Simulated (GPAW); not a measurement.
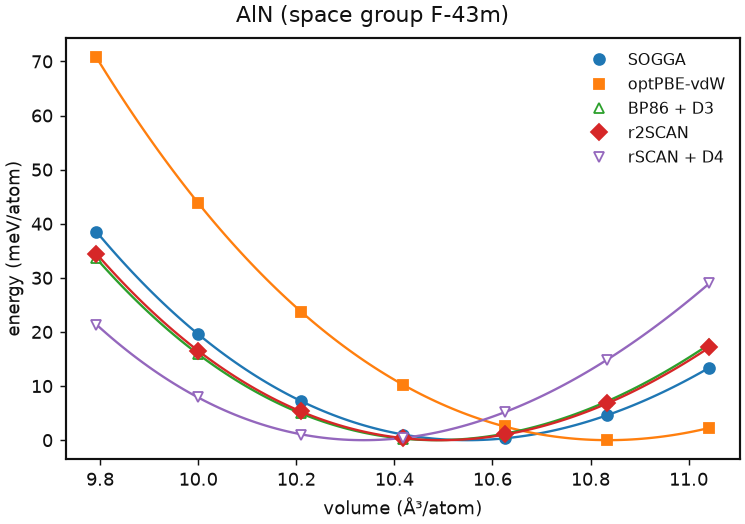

Plotted: energy against volume, with one curve for each functional, for AlN (space group F-43m).

How it was computed, with GPAW 26.7.0: PAW DFT in plane waves, on a grid or in atomic orbitals, no spin polarisation; energies at scaled volumes of the given cell, shape and fractions fixed, counted from the fit's minimum, third-order Birch-Murnaghan fit. All runs: no spin polarisation.

- k mesh: 10×10×10
- occupations: Fermi–Dirac
- smearing width: 0.05 eV
- wave cutoff: 800 eV

Settings that differ: SOGGA: potentials PAW-data-sets-made-by gpaw-setup-for-the-functional; optPBE-vdW: potentials GPAW-PAW-data-sets-(gpaw-data-1.2.1); BP86 + D3: potentials PAW-data-sets-made-by gpaw-setup-for-the-functional; r2SCAN: potentials GPAW-PAW-data-sets-(gpaw-data-1.2.1); rSCAN + D4: potentials GPAW-PAW-data-sets-(gpaw-data-1.2.1).

Keep in mind: the fit and the printed pressures may not fully agree, or the minimum may lie near the end of the range (r2SCAN, rSCAN + D4).

Run times: 5 timed runs behind this (inputs of 2 atoms) took 67 s to 3.5 min of wall time each (median 75 s), on one thread of AMD EPYC 7B13 (Zen 3) or Arm Neoverse V2. The hosts were shared, so the times are rough.
